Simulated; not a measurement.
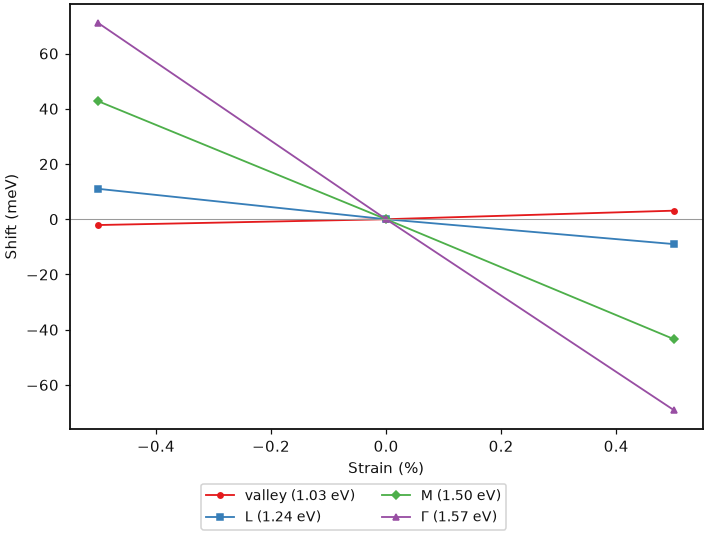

Shifts of the lowest conduction level at the points named, against the centre of the valence top at Γ (unstrained energies in the legend).

System: CdI2-type SnS₂, space group P-3m1, 3 atoms in the cell, in a cell relaxed beforehand; a = 3.632 Å, c = 5.702 Å (hexagonal axes). Here all lengths are changed by ±0.5 %, and the atoms are carried along without relaxing. Method: LDA, built-in PAW set, no spin polarisation, no spin-orbit coupling, 6×6×4 k mesh, 420 eV cutoff, fixed occupations.

Question: How fast does each conduction level move?

Answer: For each 1 % of strain: +5 meV at valley, −20 meV at L, −86 meV at M and −140 meV at Γ. Over dlnV = 3 % that gives deformation potentials of +0.2 eV at valley, −0.7 eV at L, −2.9 eV at M and −4.7 eV at Γ, against the valence top.

Spin-orbit coupling is left out, which matters for Sn. The PAW data sets were made with another functional. LDA, GGA and most meta-GGA functionals understate gaps.

Run times: 3 timed runs behind this (inputs of 3 atoms) took 1.6 to 3.9 s of wall time each, on 2 threads of Arm Neoverse V1. Launch command: `dft run input.yaml --threads 2 --pin off --max-ram 6144MiB --backend cpu --events-out ev --progress --plain --runs-dir out`. The hosts were shared with other jobs. The program was a development build.
